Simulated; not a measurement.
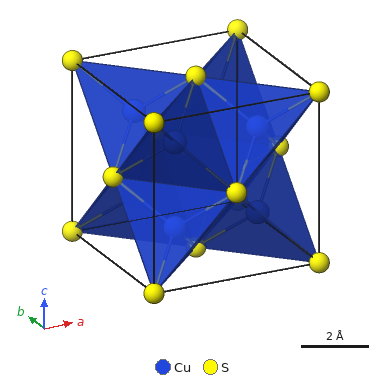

This polyhedral model is shown from a general direction. The lines enclose the conventional unit cell; boundary atoms appear with their images.

The composition is Cu2S.

### Which textbook structure type do you recognise?

Antifluorite.

### Give the coordination environment of Cu.

Four S in a tetrahedral arrangement at about 2.4 Å. Some metal-metal contacts may not be counted.

### What extended units do the bonds make?

The bonds build a three-dimensional framework.

### How do the coordination polyhedra connect to each other, and what are they?

The polyhedra are CuS4 tetrahedra; they share corners and edges.

Provenance: a structure listed in the Materials Project. Earlier steps of the study may have refined or changed the cell and positions. It was run through an electronic-structure code as a DFT input.

Run time: the PBE single point behind this (3 atoms in its input) took 3.2 s on 2 threads of Arm Neoverse V1, with a peak memory of 0.31 GiB. The host was shared, so the time is rough. The program was a development build.
